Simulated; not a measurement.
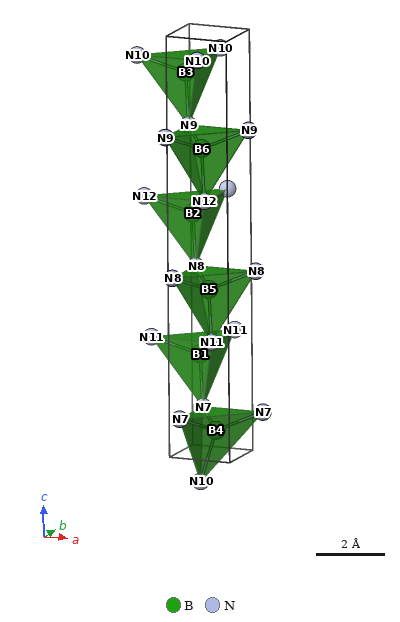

Fig. 1: The structure as given in the input (polyhedral view of the cell of the calculation, seen slightly off an axis; polyhedra are completed across the faces of the cell; atoms are numbered from 1 in the order of the input). An atom can appear more than once, as a periodic image.

**Two runs on BN**

System: BN (P1, 12 atoms in the cell).
Method of run A: DFT PBE, scalar-relativistic, plane waves, PAW, no spin polarisation.

The structure derives from a Materials Project entry. Text and figures count atoms from 1; the logs count them from 0 in places.

The input, run A:
```yaml
crystal:
  lattice:
    - [-2.5539396017, 0.0, 0.0]
    - [1.2769698009, -2.2117765748, 0.0]
    - [-0.7661818805, 0.0, 12.680565]
  atoms:
    - { symbol: B, position: [0.2646209333, 0.6666666667, 0.2290413333] }
    - { symbol: B, position: [0.1646209333, 0.6666666667, 0.5623746667] }
    - { symbol: B, position: [0.0646209333, 0.6666666667, 0.895708] }
    - { symbol: B, position: [0.6479542667, 0.3333333333, 0.0623746667] }
    - { symbol: B, position: [0.5479542667, 0.3333333333, 0.395708] }
    - { symbol: B, position: [0.4479542667, 0.3333333333, 0.7290413333] }
    - { symbol: "N", position: [0.3020657333, 0.6666666667, 0.1042253333] }
    - { symbol: "N", position: [0.2020657333, 0.6666666667, 0.4375586667] }
    - { symbol: "N", position: [0.1020657333, 0.6666666667, 0.770892] }
    - { symbol: "N", position: [0.3853990667, 0.3333333333, 0.9375586667] }
    - { symbol: "N", position: [0.5853990667, 0.3333333333, 0.270892] }
    - { symbol: "N", position: [0.4853990667, 0.3333333333, 0.6042253333] }
basis:
  ecutwfc: 420
kpoints:
  mp_grid: { grid: [10, 10, 2] }
hamiltonian:
  xc: pbe
scf:
  occupations: { method: gaussian, width: 0.05 }
output:
  forces: true
  stress: true
  eigenvalues: true
```

Command:
```bash
dft run input.yaml --threads 2 --pin off --max-ram 5120MiB --backend cpu --events-out ev --progress --plain --runs-dir out
```

Hardware: 2 threads of Arm Neoverse V2, 24 GiB of memory available, shared host.

Output, shortened to warnings, some set-up lines, iterations and results (run A):
```
Basis set: ecut = 420 eV, 1431 PW (Γ), exchange–correlation on 36×36×180 points (8 copies of the dense FFT grid, shifted against one another)
Symmetry: 1 space group operations
k-points: 104 of 200 (time reversal used)
Initial density: superposition of atomic densities (neutral atoms: chi_scale 0, normalization atom), corrected by the library's trained network
[...]
SCF iter   1: F=—  HF=-3251.907460 eV  |F-HF|=—  |Δ(HF+E_count)|=         —  Δρ=4.55e-3  dr2=2.54e-2  ethr=1.77e-3  ⟨swp⟩=6.1  Hψ=16696  notcnv=0  defer=207
SCF iter   2: F=—  HF=-3251.904273 eV  |F-HF|=—  |Δ(HF+E_count)|=   3.19e-3  Δρ=1.66e-3  dr2=4.50e-3  ethr=5.29e-5  ⟨swp⟩=1.7  Hψ=5641  notcnv=0  defer=455
SCF iter   3: F=—  HF=-3251.903771 eV  |F-HF|=—  |Δ(HF+E_count)|=   5.02e-4  Δρ=4.47e-4  dr2=3.33e-4  ethr=9.37e-6  ⟨swp⟩=2.3  Hψ=4460  notcnv=0  defer=166
SCF iter   4: F=—  HF=-3251.903729 eV  |F-HF|=—  |Δ(HF+E_count)|=   4.16e-5  Δρ=1.69e-4  dr2=1.76e-5  ethr=6.95e-7  ⟨swp⟩=2.3  Hψ=4653  notcnv=0  defer=166
SCF iter   5: F=—  HF=-3251.903642 eV  |F-HF|=—  |Δ(HF+E_count)|=   8.68e-5  Δρ=4.08e-5  dr2=1.39e-6  ethr=3.66e-8  ⟨swp⟩=2.4  Hψ=4976  notcnv=0  defer=255
SCF iter   6: F=-3251.903642 eV  HF=-3251.903642 eV  |F-HF|=9.31e-9  |Δ(HF+E_count)|=   3.63e-7  Δρ=8.96e-6  dr2=3.20e-8  ethr=2.08e-10  ⟨swp⟩=10.2  Hψ=18817  notcnv=0
SCF 1 converged in 6 iterations: F = -3251.903642 eV  dr2 = 3.20e-8
SCF converged after 6 iterations
Free energy (F): -3251.903642 eV
Harris-Foulkes:  -3251.903642 eV  (|F-HF|=9.31e-9)
Internal energy: -3251.903642 eV  (E = F + TS)
E sigma→0 (E₀):  -3251.903642 eV
Fermi energy:    13.354961 eV
--- Per-component energies (eV) ---
  E_band       = 156.415717
  E_kinetic    = 1108.859798
  E_local      = -1054.657255  (includes V_loc(G=0)·N_el)
  E_nonlocal   = 339.244200
  E_hartree    = 296.404379
  E_xc         = -559.465690
  E_vxc        = -695.828436  (∫ρ·V_xc dr)
  E_paw        = -1238.105829  (= ΣΔE_a)
  E_vpaw       = -134.012743  (= ΣTr[D̂ρ^β])
  E_aug_tail   = 0.000606  (compensation charges beyond the density's cutoff)
  E_ewald      = -2144.183849
  E_smearing   = -0.000000  (= −TS)
  E_closure    = -0.000000  (closes the sum)
  Σ components = -3251.903642   (vs F -3251.903642, Δ=0.00e0)
--- Forces (eV/Å), atoms counted from 1 ---
  atom   1  B      0.17489094    -0.14131359     0.24190804
  atom   2  B     -0.00143643     0.00000332     0.12821089
  atom   3  B     -0.10859843    -0.39642045     0.00360054
  atom   4  B      2.88253396     0.12216389     0.35818429
  atom   5  B      0.00246169    -0.00938329     0.13124784
  atom   6  B     -0.02949552     0.00468658     0.14105886
  atom   7  N      0.34985112    -0.54843722     0.41748204
  atom   8  N      0.00129788    -0.00080251    -0.12820191
  atom   9  N     -0.17269272     0.04194341    -0.27382597
  atom  10  N     -3.10670109     0.94921858    -0.76797099
  atom  11  N      0.01127739    -0.02209908    -0.11789021
  atom  12  N     -0.00337381     0.00042988    -0.13375237
  max |Σ_I F_I| component: 5.11e-5 eV/Å
--- Stress (GPa, compression-positive) ---
       -6.000378      -1.667947      14.649761
       -1.667955       1.259497      -3.435117
       14.649761      -3.435124       5.379795
  P = ⅓ Tr σ = 0.2130 GPa (2.130 kbar)
```

The input of run B differs as follows (lines with − go, lines with + come):
```diff
-  mp_grid: { grid: [10, 10, 2] }
+  mp_grid: { grid: [12, 12, 2] }
+  initial_density: { chi_scale: 0.0 }
+  algorithm: density_mixing
```

How does run B compare with run A?

The free energy of run B is 0.03 meV per atom lower, which comes mainly from the change of mesh; a solver setting shouldn't move a converged energy. The SCF takes 8 iterations against 6. The irreducible k-points go from 104 to 148. On the same kind of shared host run B took about 1.7 times as long. The two runs start from different initial densities, which also moves the count.

Output, shortened to warnings, some set-up lines, iterations and results (run B):
```
Basis set: ecut = 420 eV, 1431 PW (Γ), exchange–correlation on 36×36×180 points (8 copies of the dense FFT grid, shifted against one another)
Symmetry: 1 space group operations
k-points: 148 of 288 (time reversal used)
Initial density: superposition of atomic densities (chi_scale 0, normalization cell)
[...]
SCF iter   1: F=—  HF=-3257.417004 eV  |F-HF|=—  |Δ(HF+E_count)|=         —  Δρ=1.68e-1  dr2=1.71e1  ethr=3.10e-3  ⟨swp⟩=6.5  Hψ=23152  notcnv=0  defer=185
SCF iter   2: F=—  HF=-3252.093958 eV  |F-HF|=—  |Δ(HF+E_count)|=    5.32e0  Δρ=5.18e-2  dr2=1.07e0  ethr=3.10e-3  ⟨swp⟩=3.0  Hψ=11796  notcnv=0  defer=892
SCF iter   3: F=—  HF=-3251.904440 eV  |F-HF|=—  |Δ(HF+E_count)|=   1.90e-1  Δρ=1.74e-2  dr2=1.05e-1  ethr=2.22e-3  ⟨swp⟩=2.0  Hψ=5366  notcnv=0  defer=892
SCF iter   4: F=—  HF=-3251.904016 eV  |F-HF|=—  |Δ(HF+E_count)|=   4.24e-4  Δρ=1.53e-3  dr2=9.11e-4  ethr=2.18e-4  ⟨swp⟩=3.2  Hψ=8911  notcnv=0  defer=892
SCF iter   5: F=—  HF=-3251.904153 eV  |F-HF|=—  |Δ(HF+E_count)|=   1.37e-4  Δρ=3.94e-4  dr2=1.24e-4  ethr=1.90e-6  ⟨swp⟩=2.0  Hψ=7142  notcnv=0  defer=448
SCF iter   6: F=—  HF=-3251.904140 eV  |F-HF|=—  |Δ(HF+E_count)|=   1.30e-5  Δρ=6.94e-5  dr2=3.49e-6  ethr=2.58e-7  ⟨swp⟩=2.0  Hψ=6913  notcnv=0  defer=448
SCF iter   7: F=—  HF=-3251.904055 eV  |F-HF|=—  |Δ(HF+E_count)|=   8.49e-5  Δρ=2.53e-5  dr2=4.26e-7  ethr=7.28e-9  ⟨swp⟩=2.0  Hψ=7467  notcnv=0  defer=448
SCF iter   8: F=-3251.904055 eV  HF=-3251.904055 eV  |F-HF|=8.90e-9  |Δ(HF+E_count)|=   3.39e-8  Δρ=6.82e-6  dr2=2.52e-8  ethr=2.08e-10  ⟨swp⟩=13.4  Hψ=25418  notcnv=0
SCF 1 converged in 8 iterations: F = -3251.904055 eV  dr2 = 2.52e-8
SCF converged after 8 iterations
Free energy (F): -3251.904055 eV
Harris-Foulkes:  -3251.904055 eV  (|F-HF|=8.90e-9)
Internal energy: -3251.904055 eV  (E = F + TS)
E sigma→0 (E₀):  -3251.904055 eV
Fermi energy:    13.354907 eV
--- Per-component energies (eV) ---
  E_band       = 156.415451
  E_kinetic    = 1108.854028
  E_local      = -1054.656807  (includes V_loc(G=0)·N_el)
  E_nonlocal   = 339.249526
  E_hartree    = 296.404001
  E_xc         = -559.464236
  E_vxc        = -695.826517  (∫ρ·V_xc dr)
  E_paw        = -1238.107324  (= ΣΔE_a)
  E_vpaw       = -134.014246  (= ΣTr[D̂ρ^β])
  E_aug_tail   = 0.000606  (compensation charges beyond the density's cutoff)
  E_ewald      = -2144.183849
  E_smearing   = -0.000000  (= −TS)
  E_closure    = 0.000000  (closes the sum)
  Σ components = -3251.904055   (vs F -3251.904055, Δ=0.00e0)
--- Forces (eV/Å), atoms counted from 1 ---
  atom   1  B      0.17489629    -0.14128511     0.24187544
  atom   2  B     -0.00142297     0.00003298     0.12802218
  atom   3  B     -0.10857352    -0.39638461     0.00348826
  atom   4  B      2.88249788     0.12213756     0.35835232
  atom   5  B      0.00247456    -0.00941305     0.13122530
  atom   6  B     -0.02948331     0.00465530     0.14087033
  atom   7  N      0.34985365    -0.54840147     0.41750516
  atom   8  N      0.00128561    -0.00075639    -0.12820445
  atom   9  N     -0.17271058     0.04198589    -0.27367560
  atom  10  N     -3.10671809     0.94919157    -0.76807634
  atom  11  N      0.01127248    -0.02214297    -0.11789301
  atom  12  N     -0.00338579     0.00038450    -0.13355478
  max |Σ_I F_I| component: 6.52e-5 eV/Å
--- Stress (GPa, compression-positive) ---
       -6.004275      -1.667977      14.650641
       -1.667985       1.256502      -3.435182
       14.650643      -3.435191       5.380337
  P = ⅓ Tr σ = 0.2109 GPa (2.109 kbar)
```

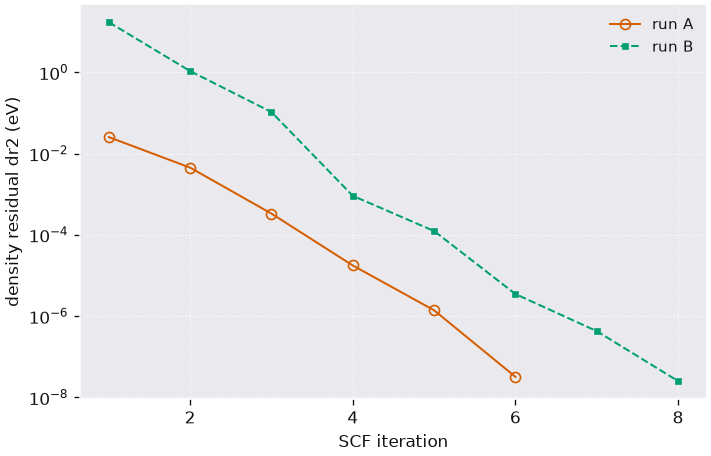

Fig. 2: Convergence of the two runs: density residual dr2 against the SCF iteration. Run A takes 6 iterations in all, and run B takes 8.

The two runs side by side:

```tsv
quantity	run A	run B
outcome	converged	converged
free energy per atom (eV)	−270.9920	−270.9920
gap on the mesh (eV)	3.84	3.84
pressure (GPa)	0.21	0.21
largest force (eV/Å)	3.338	3.338
SCF iterations	6	8
irreducible k-points	104	148
plane waves at Γ	1431	1431
wall time (shared host)	11 s	18 s
```
